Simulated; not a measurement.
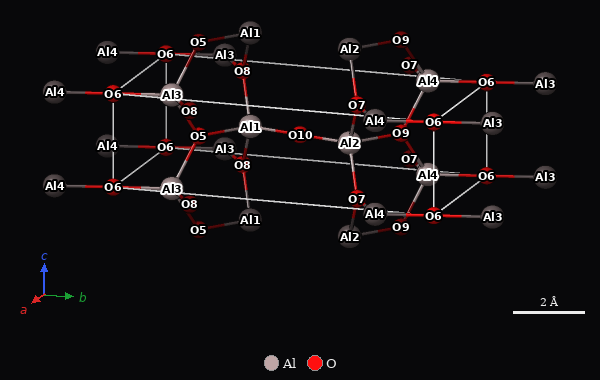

Fig. 1: The structure as given in the input (ball-and-stick view of the cell of the calculation, seen slightly off an axis; neighbours outside the cell are drawn fainter; atoms are numbered from 1 in the order of the input). An atom can appear more than once, as a periodic image. Near neighbours in the periodic cell (some may lie outside the picture): Al has 4 O at 1.67 to 1.79 Å; O has 3 Al at 1.68 to 1.79 Å; O has 2 Al at 1.67 Å.

# Two runs on Al2O3

System: Al2O3 (Pnnm, 10 atoms in the cell).
Method of run 1: DFT LDA, scalar-relativistic, plane waves, PAW, no spin polarisation.

The structure derives from a Materials Project entry. Text and figures count atoms from 1; the logs count them from 0 in places.

### Input, run 1
```yaml
crystal:
  lattice:
    - [4.5925857122, 0.0, 0.0]
    - [0.0, 9.5731211374, 0.0]
    - [0.0, 0.0, 2.7366208711]
  atoms:
    - { symbol: Al, position: [0.4138788494, 0.3309999366, 0.5] }
    - { symbol: Al, position: [0.5861211506, 0.6690000634, 0.5] }
    - { symbol: Al, position: [0.9138788494, 0.1690000634, 0.0] }
    - { symbol: Al, position: [0.0861211506, 0.8309999366, 0.0] }
    - { symbol: O, position: [0.7315554251, 0.2226862107, 0.5] }
    - { symbol: O, position: [0.0, 0.0, 0.0] }
    - { symbol: O, position: [0.7684445749, 0.7226862107, 0.0] }
    - { symbol: O, position: [0.2315554251, 0.2773137893, 0.0] }
    - { symbol: O, position: [0.2684445749, 0.7773137893, 0.5] }
    - { symbol: O, position: [0.5, 0.5, 0.5] }
basis:
  ecutwfc: 420
kpoints:
  mp_grid: { grid: [6, 4, 8] }
hamiltonian:
  xc: lda
scf:
  occupations: { method: gaussian, width: 0.05 }
output:
  forces: true
  stress: true
  eigenvalues: true
```

Command:
```bash
dft run input.yaml --threads 2 --pin off --max-ram 5120MiB --backend cpu --events-out ev --progress --plain --runs-dir out
```

Hardware: 2 threads of AMD EPYC (Zen 5), 32 GiB of memory available, shared host.

### Output, shortened to warnings, some set-up lines, iterations and results (run 1)
```
Basis set: ecut = 420 eV, 2353 PW (Γ)
Symmetry: 8 space group operations
k-points: 60 of 192
Initial density: superposition of atomic densities (neutral atoms: chi_scale 0, normalization atom), corrected by the library's trained network
[...]
SCF iter   1: F=—  HF=-5396.760831 eV  |F-HF|=—  |Δ(HF+E_count)|=         —  Δρ=1.42e-2  dr2=2.27e-1  ethr=1.77e-3  ⟨swp⟩=6.7  Hψ=10520  notcnv=0  defer=44
SCF iter   2: F=—  HF=-5396.693720 eV  |F-HF|=—  |Δ(HF+E_count)|=   6.71e-2  Δρ=4.08e-3  dr2=8.06e-3  ethr=4.72e-4  ⟨swp⟩=2.6  Hψ=4121  notcnv=0  defer=180
SCF iter   3: F=—  HF=-5396.691749 eV  |F-HF|=—  |Δ(HF+E_count)|=   1.97e-3  Δρ=1.83e-3  dr2=2.74e-3  ethr=1.68e-5  ⟨swp⟩=2.0  Hψ=2627  notcnv=0  defer=60
SCF iter   4: F=—  HF=-5396.691205 eV  |F-HF|=—  |Δ(HF+E_count)|=   5.44e-4  Δρ=7.15e-4  dr2=5.56e-4  ethr=5.71e-6  ⟨swp⟩=2.5  Hψ=2742  notcnv=0  defer=60
SCF iter   5: F=—  HF=-5396.691105 eV  |F-HF|=—  |Δ(HF+E_count)|=   1.01e-4  Δρ=1.52e-4  dr2=4.83e-5  ethr=1.16e-6  ⟨swp⟩=2.5  Hψ=3021  notcnv=0  defer=60
SCF iter   6: F=—  HF=-5396.691123 eV  |F-HF|=—  |Δ(HF+E_count)|=   1.85e-5  Δρ=4.01e-5  dr2=1.38e-6  ethr=1.01e-7  ⟨swp⟩=2.6  Hψ=2881  notcnv=0  defer=60
SCF iter   7: F=-5396.691124 eV  HF=-5396.691124 eV  |F-HF|=3.60e-8  |Δ(HF+E_count)|=   5.04e-7  Δρ=5.59e-6  dr2=3.34e-8  ethr=2.08e-10  ⟨swp⟩=6.8  Hψ=9347  notcnv=0
SCF 1 converged in 7 iterations: F = -5396.691124 eV  dr2 = 3.34e-8
SCF converged after 7 iterations
Free energy (F): -5396.691124 eV
Harris-Foulkes:  -5396.691124 eV  (|F-HF|=3.60e-8)
Internal energy: -5396.691124 eV  (E = F + TS)
E sigma→0 (E₀):  -5396.691124 eV
Fermi energy:    6.044476 eV
--- Per-component energies (eV) ---
  E_band       = -165.017547
  E_kinetic    = 1182.021919
  E_local      = -2973.027493  (includes V_loc(G=0)·N_el)
  E_nonlocal   = 348.433182
  E_hartree    = 1106.681460
  E_xc         = -601.520540
  E_vxc        = -687.844526  (∫ρ·V_xc dr)
  E_paw        = -2666.657661  (= ΣΔE_a)
  E_vpaw       = -247.979408  (= ΣTr[D̂ρ^β])
  E_aug_tail   = 0.015676  (compensation charges beyond the density's cutoff)
  E_ewald      = -1793.442062
  E_core_change = 0.804395  (= ΣΔE_core)
  E_smearing   = -0.000000  (= −TS)
  E_closure    = 0.000000  (closes the sum)
  Σ components = -5396.691124   (vs F -5396.691124, Δ=0.00e0)
--- Forces (eV/Å), atoms counted from 1 ---
  atom   1  Al     1.38391984     1.16129499     0.00000000
  atom   2  Al    -1.38391984    -1.16129499    -0.00000000
  atom   3  Al     1.38391984    -1.16129499    -0.00000000
  atom   4  Al    -1.38391984     1.16129499     0.00000000
  atom   5  O     -1.47821386     0.97583825     0.00000000
  atom   6  O      0.00000000     0.00000000     0.00000000
  atom   7  O      1.47821386     0.97583825     0.00000000
  atom   8  O     -1.47821386    -0.97583825    -0.00000000
  atom   9  O      1.47821386    -0.97583825    -0.00000000
  atom  10  O      0.00000000     0.00000000     0.00000000
  max |Σ_I F_I| component: 2.22e-16 eV/Å
--- Stress (GPa, compression-positive) ---
        9.995463       0.000000       0.000000
        0.000000       2.591755       0.000000
        0.000000       0.000000      36.389422
  P = ⅓ Tr σ = 16.3255 GPa (163.255 kbar)
```

Run 2 used a changed input.

### The two runs side by side

| quantity | run 1 | run 2 |
| --- | --- | --- |
| outcome | converged | converged |
| free energy per atom (eV) | −539.6691 | −539.7527 |
| gap on the mesh (eV) | 3.29 | 3.43 |
| pressure (GPa) | 16.33 | 7.04 |
| volume per atom (Å³) | 12.03 | 12.55 |
| largest force (eV/Å) | 1.807 | 0.748 |
| SCF iterations | 7 | 7 |
| irreducible k-points | 60 | 60 |
| plane waves at Γ | 2353 | 2441 |
| wall time (shared host) | 1.8 s | 1.9 s |

What was changed in the input?

The change (lines with − go, lines with + come):
```diff
-    - [0.0, 0.0, 2.7366208711]
+    - [0.0, 0.0, 2.8556043873]
```

With the same functional and potentials, run 2 lies 83.5 meV per atom lower. The gap on the mesh goes from 3.29 to 3.43 eV. The pressure goes from 16.33 to 7.04 GPa. The largest force goes from 1.807 to 0.748 eV/Å. The volume per atom goes from 12.03 to 12.55 Å³. The number of SCF iterations is the same. The plane waves at Γ go from 2353 to 2441.

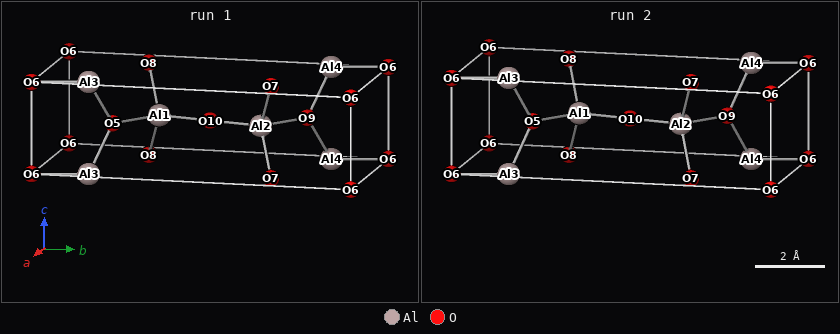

Fig. 2: The two input geometries at one scale (ball-and-stick view of the cell of the calculation, seen slightly off an axis). No atom moves by more than 0.005 Å relative to the cell. The volume changes by +4.3 %, with a stays at 4.593 Å, b stays at 9.573 Å, c 2.737 → 2.856 Å (+4.3 %). Among the contacts that change: Al1–O8 1.685 → 1.733 Å.

### Output, shortened to warnings, some set-up lines, iterations and results (run 2)
```
Basis set: ecut = 420 eV, 2441 PW (Γ)
Symmetry: 8 space group operations
k-points: 60 of 192
Initial density: superposition of atomic densities (neutral atoms: chi_scale 0, normalization atom), corrected by the library's trained network
[...]
SCF iter   1: F=—  HF=-5397.595929 eV  |F-HF|=—  |Δ(HF+E_count)|=         —  Δρ=1.39e-2  dr2=2.30e-1  ethr=1.77e-3  ⟨swp⟩=6.7  Hψ=10575  notcnv=0  defer=20
SCF iter   2: F=—  HF=-5397.529068 eV  |F-HF|=—  |Δ(HF+E_count)|=   6.69e-2  Δρ=3.99e-3  dr2=7.75e-3  ethr=4.78e-4  ⟨swp⟩=2.6  Hψ=4107  notcnv=0  defer=180
SCF iter   3: F=—  HF=-5397.527176 eV  |F-HF|=—  |Δ(HF+E_count)|=   1.89e-3  Δρ=1.75e-3  dr2=2.69e-3  ethr=1.62e-5  ⟨swp⟩=2.1  Hψ=2719  notcnv=0  defer=60
SCF iter   4: F=—  HF=-5397.526869 eV  |F-HF|=—  |Δ(HF+E_count)|=   3.07e-4  Δρ=1.10e-3  dr2=1.27e-3  ethr=5.60e-6  ⟨swp⟩=2.4  Hψ=2695  notcnv=0  defer=60
SCF iter   5: F=—  HF=-5397.526573 eV  |F-HF|=—  |Δ(HF+E_count)|=   2.97e-4  Δρ=1.90e-4  dr2=7.74e-5  ethr=2.65e-6  ⟨swp⟩=2.6  Hψ=3032  notcnv=0  defer=60
SCF iter   6: F=—  HF=-5397.526590 eV  |F-HF|=—  |Δ(HF+E_count)|=   1.71e-5  Δρ=3.22e-5  dr2=2.23e-6  ethr=1.61e-7  ⟨swp⟩=2.5  Hψ=2903  notcnv=0  defer=60
SCF iter   7: F=-5397.526591 eV  HF=-5397.526591 eV  |F-HF|=3.83e-8  |Δ(HF+E_count)|=   9.58e-7  Δρ=5.00e-6  dr2=4.47e-8  ethr=2.08e-10  ⟨swp⟩=7.0  Hψ=9657  notcnv=0
SCF 1 converged in 7 iterations: F = -5397.526591 eV  dr2 = 4.47e-8
SCF converged after 7 iterations
Free energy (F): -5397.526591 eV
Harris-Foulkes:  -5397.526591 eV  (|F-HF|=3.83e-8)
Internal energy: -5397.526591 eV  (E = F + TS)
E sigma→0 (E₀):  -5397.526591 eV
Fermi energy:    5.397136 eV
--- Per-component energies (eV) ---
  E_band       = -177.097002
  E_kinetic    = 1173.160238
  E_local      = -2979.287552  (includes V_loc(G=0)·N_el)
  E_nonlocal   = 345.855379
  E_hartree    = 1107.021446
  E_xc         = -599.154446
  E_vxc        = -684.978050  (∫ρ·V_xc dr)
  E_paw        = -2664.626006  (= ΣΔE_a)
  E_vpaw       = -245.909013  (= ΣTr[D̂ρ^β])
  E_aug_tail   = 0.015521  (compensation charges beyond the density's cutoff)
  E_ewald      = -1781.315565
  E_core_change = 0.804395  (= ΣΔE_core)
  E_smearing   = -0.000000  (= −TS)
  E_closure    = -0.000000  (closes the sum)
  Σ components = -5397.526591   (vs F -5397.526591, Δ=0.00e0)
--- Forces (eV/Å), atoms counted from 1 ---
  atom   1  Al     0.55754970     0.49886639    -0.00000000
  atom   2  Al    -0.55754970    -0.49886639     0.00000000
  atom   3  Al     0.55754970    -0.49886639    -0.00000000
  atom   4  Al    -0.55754970     0.49886639     0.00000000
  atom   5  O     -0.60735462     0.40611517     0.00000000
  atom   6  O      0.00000000     0.00000000    -0.00000000
  atom   7  O      0.60735462     0.40611517    -0.00000000
  atom   8  O     -0.60735462    -0.40611517     0.00000000
  atom   9  O      0.60735462    -0.40611517    -0.00000000
  atom  10  O      0.00000000     0.00000000    -0.00000000
  max |Σ_I F_I| component: 1.11e-16 eV/Å
--- Stress (GPa, compression-positive) ---
        4.316509       0.000000       0.000000
        0.000000       1.107953       0.000000
        0.000000       0.000000      15.701913
  P = ⅓ Tr σ = 7.0421 GPa (70.421 kbar)
```
